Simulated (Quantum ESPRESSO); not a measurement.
## Relaxation of cell and atoms, with input and output: MoTe$_{2}$ (part 3 of 3)

Continued. System: MoTe$_{2}$ (P6₃/mmc, 6 atoms in the cell). Method: Kohn-Sham DFT of a periodic cell, PBE with D3(BJ), PseudoDojo 0.4.1 SR PBE standard, no spin polarisation (Quantum ESPRESSO 7.5); cutoff 1088.45 eV, 8×8×2 k-mesh, fermi-dirac of 0.05 eV. The structure derives from an entry of the Crystallography Open Database.

**Output, continued**
```
   -47.7404 -47.7404 -23.6741 -23.6741 -23.6706 -23.6706 -23.6638 -23.6638
   -23.6542 -23.6542 -23.6210 -23.6210 -23.6206 -23.6206 -23.6192 -23.6192
   -23.6083 -23.6083 -23.5963 -23.5963 -23.5867 -23.5867 -21.8791 -21.8791
   -21.8267 -21.8267 -21.7692 -21.7692   0.9524   0.9524   1.7433   1.7433
     8.3745   8.3745   9.6225   9.6225  10.1725  10.1725  11.2698  11.2698
    11.6265  11.6265  11.9679  11.9679  12.2089  12.2089  14.5528  14.5528
    15.0714  15.0714  15.4911  15.4911  16.4830  16.4830  19.1862  19.1862
    20.3794  20.3794  20.8654  20.8654

          k =-0.0000 0.4339-0.0000 ( 11988 PWs)   bands (ev):

   -47.7371 -47.7371 -23.6828 -23.6821 -23.6673 -23.6667 -23.6562 -23.6559
   -23.6468 -23.6467 -23.6274 -23.6257 -23.6243 -23.6217 -23.6217 -23.6211
   -23.6105 -23.6077 -23.5936 -23.5935 -23.5828 -23.5817 -21.8763 -21.8763
   -21.8555 -21.8554 -21.7787 -21.7787   1.6632   1.9602   2.0501   2.4002
     7.8456   8.1938   8.5923   8.8153   8.9703   9.9380  10.7584  10.8790
    11.0046  11.5930  11.7811  12.0722  12.3359  12.5783  14.2843  14.4657
    14.6807  14.8412  15.3862  16.2063  16.8191  16.9019  17.4705  18.4580
    18.7055  19.2623  19.4587  20.4090

          k =-0.0000 0.4339-0.1275 ( 12004 PWs)   bands (ev):

   -47.7371 -47.7371 -23.6825 -23.6825 -23.6670 -23.6670 -23.6560 -23.6560
   -23.6467 -23.6467 -23.6267 -23.6267 -23.6231 -23.6231 -23.6213 -23.6213
   -23.6090 -23.6090 -23.5936 -23.5936 -23.5823 -23.5823 -21.8763 -21.8763
   -21.8554 -21.8554 -21.7787 -21.7787   1.7570   1.7570   2.2796   2.2796
     8.0157   8.0157   8.5738   8.5738   9.5864   9.5864  10.8149  10.8149
    11.2101  11.2101  12.0028  12.0028  12.4605  12.4605  14.5251  14.5251
    14.5537  14.5537  16.0442  16.0442  16.5621  16.5621  17.8385  17.8385
    19.2534  19.2534  20.1408  20.1408

          k = 0.0000-0.5786 0.0000 ( 11986 PWs)   bands (ev):

   -47.7357 -47.7357 -23.6867 -23.6860 -23.6658 -23.6652 -23.6533 -23.6528
   -23.6437 -23.6436 -23.6297 -23.6281 -23.6249 -23.6224 -23.6221 -23.6216
   -23.6108 -23.6079 -23.5926 -23.5924 -23.5809 -23.5798 -21.8968 -21.8968
   -21.8457 -21.8457 -21.7826 -21.7826   2.1607   2.3387   2.4187   2.5947
     7.2043   7.5494   8.1028   8.2192   9.1302   9.9505  10.5858  10.7141
    11.0689  11.2652  12.0625  12.1370  12.4819  12.8451  14.3840  14.4534
    14.5322  14.9157  15.6450  16.2002  16.8122  16.9469  17.1715  17.2264
    18.3120  19.4005  19.4905  19.6819

          k = 0.0000-0.5786-0.1275 ( 11996 PWs)   bands (ev):

   -47.7357 -47.7357 -23.6864 -23.6864 -23.6655 -23.6655 -23.6530 -23.6530
   -23.6437 -23.6437 -23.6290 -23.6290 -23.6238 -23.6238 -23.6218 -23.6218
   -23.6092 -23.6092 -23.5925 -23.5925 -23.5804 -23.5804 -21.8968 -21.8968
   -21.8457 -21.8457 -21.7826 -21.7826   2.2219   2.2219   2.5346   2.5346
     7.3666   7.3666   8.1195   8.1195   9.5990   9.5990  10.6460  10.6460
    11.1217  11.1217  12.1232  12.1232  12.6615  12.6615  14.4112  14.4112
    14.7442  14.7442  16.1182  16.1182  16.5685  16.5685  17.2225  17.2225
    18.7719  18.7719  19.7821  19.7821

          k = 0.1253 0.2170-0.0000 ( 12059 PWs)   bands (ev):

   -47.7414 -47.7414 -23.6714 -23.6712 -23.6710 -23.6709 -23.6668 -23.6665
   -23.6573 -23.6571 -23.6224 -23.6201 -23.6187 -23.6182 -23.6180 -23.6165
   -23.6097 -23.6073 -23.5975 -23.5969 -23.5887 -23.5874 -21.8861 -21.8861
   -21.8099 -21.8099 -21.7687 -21.7686   0.6296   1.0142   1.2785   1.8169
     7.7893   9.1918   9.5668  10.0836  10.1407  10.7248  10.9540  11.1789
    11.6670  11.6848  12.0577  12.1224  12.4443  12.7004  14.3584  14.8030
    15.0073  15.0256  15.3150  15.3803  16.1850  16.6799  19.9350  20.3740
    20.9075  20.9490  21.1715  21.4018

          k = 0.1253 0.2170-0.1275 ( 12028 PWs)   bands (ev):

   -47.7414 -47.7414 -23.6713 -23.6713 -23.6709 -23.6709 -23.6667 -23.6667
   -23.6572 -23.6572 -23.6212 -23.6212 -23.6188 -23.6188 -23.6170 -23.6170
   -23.6084 -23.6084 -23.5973 -23.5973 -23.5880 -23.5880 -21.8861 -21.8861
   -21.8099 -21.8099 -21.7687 -21.7687   0.7595   0.7595   1.6077   1.6077
     8.2532   8.2532  10.0657  10.0657  10.5233  10.5233  11.0212  11.0212
    11.6841  11.6841  12.0579  12.0579  12.5067  12.5067  14.5824  14.5824
    15.1509  15.1509  15.2482  15.2482  16.4149  16.4149  20.1391  20.1391
    21.0895  21.0895  21.4141  21.4141

          k = 0.1253 0.3616-0.0000 ( 11999 PWs)   bands (ev):

   -47.7381 -47.7381 -23.6780 -23.6776 -23.6668 -23.6663 -23.6597 -23.6594
   -23.6514 -23.6512 -23.6266 -23.6244 -23.6240 -23.6229 -23.6185 -23.6179
   -23.6110 -23.6083 -23.5945 -23.5944 -23.5843 -23.5832 -21.8623 -21.8623
   -21.8549 -21.8548 -21.7830 -21.7829   1.3716   1.7072   1.8362   2.2568
     8.2449   8.7645   9.1001   9.2153   9.4193   9.8941  10.1697  10.6639
    11.2935  11.3955  11.7263  11.9467  12.3658  12.5078  13.8481  14.6013
    14.6738  14.8019  14.9832  15.7050  16.0467  17.1360  18.5563  19.6681
    20.0865  20.2457  20.5212  21.2104

          k = 0.1253 0.3616-0.1275 ( 12004 PWs)   bands (ev):

   -47.7381 -47.7381 -23.6778 -23.6778 -23.6665 -23.6665 -23.6596 -23.6596
   -23.6513 -23.6513 -23.6254 -23.6254 -23.6237 -23.6237 -23.6181 -23.6181
   -23.6095 -23.6095 -23.5945 -23.5945 -23.5837 -23.5837 -21.8623 -21.8623
   -21.8549 -21.8549 -21.7830 -21.7830   1.4788   1.4788   2.1063   2.1063
     8.4982   8.4982   9.0506   9.0506   9.7130   9.7130  10.5252  10.5252
    11.3362  11.3362  11.7540  11.7540  12.4399  12.4399  14.1764  14.1764
    14.7316  14.7316  15.4311  15.4311  16.5115  16.5115  19.0237  19.0237
    20.6319  20.6319  20.8527  20.8527

          k = 0.1253 0.5062-0.0000 ( 11983 PWs)   bands (ev):

   -47.7357 -47.7357 -23.6838 -23.6832 -23.6638 -23.6633 -23.6547 -23.6542
   -23.6473 -23.6471 -23.6294 -23.6276 -23.6271 -23.6262 -23.6178 -23.6173
   -23.6119 -23.6090 -23.5930 -23.5928 -23.5812 -23.5802 -21.8862 -21.8862
   -21.8457 -21.8457 -21.7933 -21.7933   2.1125   2.3200   2.3865   2.6088
     7.5682   7.8735   8.3419   8.3839   9.2077   9.9845  10.1599  10.4090
    11.0702  11.1931  11.3771  11.5080  12.5176  12.7643  14.2155  14.5893
    14.6326  14.9828  15.1008  15.8829  16.0843  17.2018  17.3343  17.9894
    19.6590  19.7019  20.0843  20.8014

          k = 0.1253 0.5062-0.1275 ( 11992 PWs)   bands (ev):

   -47.7357 -47.7357 -23.6835 -23.6835 -23.6635 -23.6635 -23.6544 -23.6544
   -23.6472 -23.6472 -23.6284 -23.6284 -23.6269 -23.6269 -23.6175 -23.6175
   -23.6103 -23.6103 -23.5930 -23.5930 -23.5807 -23.5807 -21.8862 -21.8862
   -21.8457 -21.8457 -21.7933 -21.7933   2.1800   2.1800   2.5339   2.5339
     7.7169   7.7169   8.3237   8.3237   9.5685   9.5685  10.3977  10.3977
    11.1412  11.1412  11.3635  11.3635  12.6414  12.6414  14.4112  14.4112
    14.7264  14.7264  15.6138  15.6138  16.4268  16.4268  17.8489  17.8489
    19.8759  19.8759  20.3009  20.3009

          k = 0.2505 0.4339-0.0000 ( 11993 PWs)   bands (ev):

   -47.7357 -47.7357 -23.6801 -23.6800 -23.6612 -23.6606 -23.6564 -23.6563
   -23.6511 -23.6509 -23.6321 -23.6295 -23.6254 -23.6246 -23.6154 -23.6154
   -23.6132 -23.6102 -23.5935 -23.5933 -23.5814 -23.5806 -21.8723 -21.8723
   -21.8456 -21.8456 -21.8073 -21.8072   2.0685   2.2995   2.3588   2.6184
     8.1139   8.2596   8.5721   8.7746   9.5418   9.5834   9.8360  10.1117
    10.1746  10.4982  11.3749  11.6513  12.5029  12.7174  14.0013  14.4396
    14.6384  14.7557  15.0786  15.4413  16.1261  17.4163  17.8869  18.4037
    19.3545  20.4433  20.8318  20.8792

          k = 0.2505 0.4339-0.1275 ( 11990 PWs)   bands (ev):

   -47.7357 -47.7357 -23.6801 -23.6801 -23.6609 -23.6609 -23.6563 -23.6563
   -23.6510 -23.6510 -23.6310 -23.6310 -23.6250 -23.6250 -23.6153 -23.6153
   -23.6116 -23.6116 -23.5934 -23.5934 -23.5810 -23.5810 -21.8723 -21.8723
   -21.8456 -21.8456 -21.8072 -21.8072   2.1412   2.1412   2.5313   2.5313
     8.2059   8.2059   8.6481   8.6481   9.4225   9.4225  10.1125  10.1125
    10.4395  10.4395  11.3816  11.3816  12.6007  12.6007  14.3041  14.3041
    14.6998  14.6998  15.1302  15.1302  16.7127  16.7127  18.5005  18.5005
    19.5906  19.5906  20.5134  20.5134

          k = 0.2505 0.5786-0.0000 ( 11994 PWs)   bands (ev):

   -47.7347 -47.7347 -23.6810 -23.6808 -23.6597 -23.6588 -23.6538 -23.6535
   -23.6514 -23.6511 -23.6350 -23.6325 -23.6252 -23.6246 -23.6144 -23.6139
   -23.6139 -23.6112 -23.5933 -23.5932 -23.5802 -23.5798 -21.8759 -21.8759
   -21.8388 -21.8388 -21.8209 -21.8208   2.4633   2.5511   2.6622   2.7511
     7.9773   8.1691   8.2097   8.4313   9.3704   9.4166   9.6675   9.8448
    10.0973  10.1667  11.1851  11.4109  12.6843  12.9686  14.1689  14.2513
    14.2815  15.2067  15.2341  15.3788  16.5084  17.2457  17.5393  18.0643
    18.3087  19.8626  20.4835  21.9082

          k = 0.2505 0.5786-0.1275 ( 12006 PWs)   bands (ev):

   -47.7347 -47.7347 -23.6809 -23.6809 -23.6593 -23.6593 -23.6536 -23.6536
   -23.6512 -23.6512 -23.6338 -23.6338 -23.6249 -23.6249 -23.6138 -23.6138
   -23.6127 -23.6127 -23.5933 -23.5933 -23.5800 -23.5800 -21.8759 -21.8759
   -21.8388 -21.8388 -21.8209 -21.8209   2.4980   2.4980   2.7158   2.7158
     8.0718   8.0718   8.3220   8.3220   9.3673   9.3673   9.6172   9.6172
    10.4573  10.4573  11.1082  11.1082  12.8071  12.8071  14.2245  14.2245
    14.7661  14.7661  15.2950  15.2950  16.6378  16.6378  18.1338  18.1338
    19.1820  19.1820  20.3859  20.3859

     the Fermi energy is    13.4566 ev

!    total energy              =   -1120.30904706 Ry
     estimated scf accuracy    <          4.3E-12 Ry
     smearing contrib. (-TS)   =      -0.00000501 Ry
     internal energy E=F+TS    =   -1120.30904205 Ry

     The total energy is F=E-TS. E is the sum of the following terms:
     one-electron contribution =    -451.83835454 Ry
     hartree contribution      =     267.66392482 Ry
     xc contribution           =    -238.58918688 Ry
     ewald contribution        =    -697.32026428 Ry
     DFT-D3 Dispersion         =      -0.22516117 Ry

     convergence has been achieved in  12 iterations

     Forces acting on atoms (cartesian axes, Ry/au):

     atom    1 type  1   force =     0.00000000    0.00000000    0.00003790
     atom    2 type  1   force =    -0.00000000   -0.00000000    0.00003790
     atom    3 type  1   force =     0.00000000    0.00000000   -0.00003790
     atom    4 type  1   force =     0.00000000    0.00000000   -0.00003790
     atom    5 type  2   force =    -0.00000000    0.00000000    0.00000000
     atom    6 type  2   force =    -0.00000000   -0.00000000    0.00000000

     Total force =     0.000076     Total SCF correction =     0.000018
     SCF correction compared to forces is large: reduce conv_thr to get better values

     Computing stress (Cartesian axis) and pressure

          total   stress  (Ry/bohr**3)                   (kbar)     P=        0.02
  -0.00000009   0.00000000   0.00000000           -0.01        0.00        0.00
   0.00000000  -0.00000009   0.00000000            0.00       -0.01        0.00
   0.00000000   0.00000000   0.00000052            0.00        0.00        0.08

=------------------------------------------------------------------------------=
   JOB DONE.
=------------------------------------------------------------------------------=
```

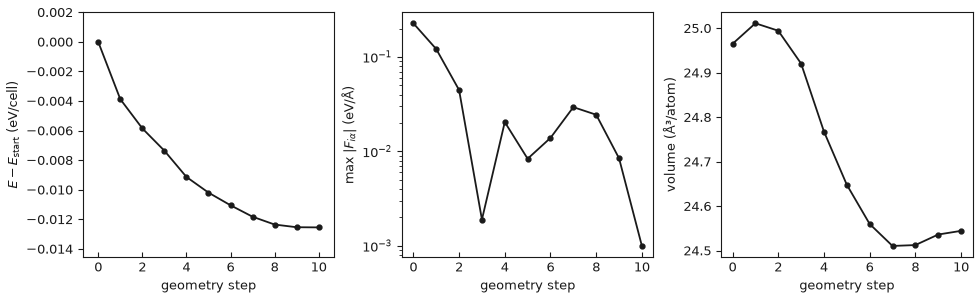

Figure 1. Progress of the relaxation, step by step (steps are counted from 0).

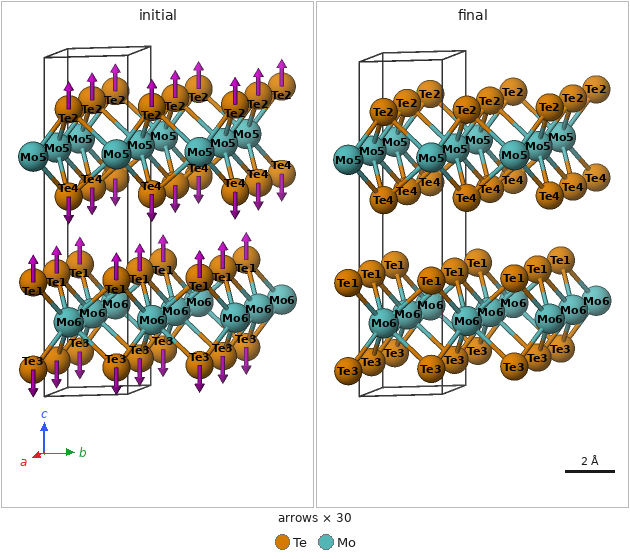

Figure 2. Before (left) and after (right) the relaxation, at one scale (ball-and-stick view of the cell of the calculation, repeated 3 × 3 × 1, seen slightly off an axis). The pink arrows give the displacements (without the part carried along by the change of the cell), magnified 30 times. The largest moves relative to the cell, 0.038 Å, are those of Te1, Te2, Te3 and Te4. Mo stays in place. Cell: a = b 3.518 → 3.511 Å (−0.2 %), c 13.974 → 13.796 Å (−1.3 %). Volume −1.7 %. Among the contacts that change: Te1–Mo6 2.716 → 2.723 Å. The space group stays P6_3/mmc (No. 194). After 10 geometry steps the energy has fallen by 12.5 meV per cell of the calculation. The largest force component goes from 0.23 to 0.001 eV/Å. (Atoms are counted from 1 in the order of the input.)

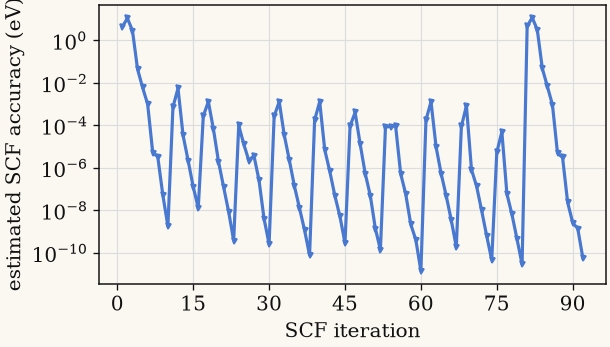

Figure 3. Convergence of the self-consistent field: estimated SCF accuracy against the iteration. The field takes 92 iterations in all.

This output came from the following input.

**Input file**
```
&CONTROL
  calculation = 'vc-relax'
  prefix = 'pwscf'
  outdir = './tmp'
  pseudo_dir = './pseudo'
  tprnfor = .true.
  tstress = .true.
  disk_io = 'low'
  nstep = 40
  forc_conv_thr = 0.0004
  etot_conv_thr = 1d-05
/
&SYSTEM
  ibrav = 0
  nat = 6
  ntyp = 2
  ecutwfc = 80
  nbnd = 60
  occupations = 'smearing'
  smearing = 'fd'
  degauss = 0.00367493
  vdw_corr = 'grimme-d3'
  dftd3_version = 4
/
&ELECTRONS
  conv_thr = 1.2d-09
  electron_maxstep = 120
  mixing_beta = 0.5
/
&IONS
  ion_dynamics = 'bfgs'
/
&CELL
  cell_dynamics = 'bfgs'
  press = 0
  press_conv_thr = 0.3
/
ATOMIC_SPECIES
Te   127.6000 Te.upf
Mo    95.9500 Mo.upf
CELL_PARAMETERS bohr
   6.6484344517    0.0000000000    0.0000000000
  -3.3242172258    5.7577131305    0.0000000000
   0.0000000000    0.0000000000   26.4062769751
ATOMIC_POSITIONS bohr
Te     3.3242172262    1.9192377100   10.0079789736
Te    -0.0000000003    3.8384754206   23.2111174611
Te     3.3242172262    1.9192377100    3.1951595140
Te    -0.0000000003    3.8384754206   16.3982980015
Mo     3.3242172262    1.9192377100   19.8047077313
Mo    -0.0000000003    3.8384754206    6.6015692438
K_POINTS automatic
8 8 2 0 0 0
```

Command:
```bash
OMP_NUM_THREADS=1 mpirun -n 2 pw.x -nk 2 -in pw.in > pw.out
```

**Summary**

| quantity | value |
| --- | --- |
| outcome | converged |
| space group (tolerance 0.01 Å) | P6₃/mmc (194) |
| electrons treated | 92 |
| free energy | −15242.5811 eV |
| Fermi energy | 13.457 eV |
| gap on the k-point mesh | 0.71 eV |
| pressure | 0.00 GPa |
| final volume | 147.27 Å³ |
| largest force (length of the vector) at the end | 0.001 eV/Å |
| final cell | a = 3.511 Å, b = 3.511 Å, c = 13.796 Å, α = 90.00°, β = 90.00°, γ = 120.00° |
| hardware | 2 threads of Arm Neoverse V2, 24 GiB of memory available, shared host |
| wall time | 20 min (CPU time 41 min) |
| peak memory | 0.6 GiB |

**Remarks**

Notes on the run: SCF correction compared to forces is large.
